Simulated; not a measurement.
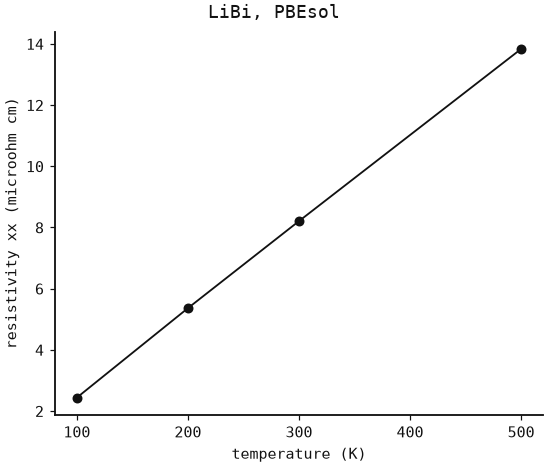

Plotted: resistivity xx against temperature for LiBi, space group P4/mmm (No. 123).

Structure:
```
Li Bi
1.0
     3.32173    0.00000    0.00000
     0.00000    3.32173    0.00000
     0.00000    0.00000    4.19500
Li Bi
1 1
Direct
  0.50000 0.50000 0.50000
  0.00000 0.00000 0.00000
```

Calculation: phonon-limited resistivity of a metal from the Boltzmann equation with electron-phonon coupling by linear response, and its product with the mean free path (xx yy zz), no spin-orbit coupling; plane waves with PAW datasets, Γ-centred k mesh. Level: PBEsol.

wave cutoff 420 eV; k mesh 12×12×12; occupations Fermi–Dirac; smearing width 0.15 eV; pressure 0 GPa; phonon method linear response; q mesh 4×4×4; fine mesh 16×16×16.

The resistivity yy equals the resistivity xx.

From this curve and the settings, what does the calculation give for the resistivity zz at the same points?

The resistivity zz rises from 6.2 microohm cm at temperature 100 K to 34.7 microohm cm at 500 K.

```json
{"temperature (K)": "100", "resistivity zz (microohm cm)": "6.2"}
{"temperature (K)": "200", "resistivity zz (microohm cm)": "13.5"}
{"temperature (K)": "300", "resistivity zz (microohm cm)": "20.7"}
{"temperature (K)": "500", "resistivity zz (microohm cm)": "34.7"}
```

Note: fine mesh not converged; levels loosely converged; metal sensitive to the k mesh.

Run time: the PBEsol phonon run behind this needed 25 min (wall time) on 2 threads (processor not recorded). The program was a development build.
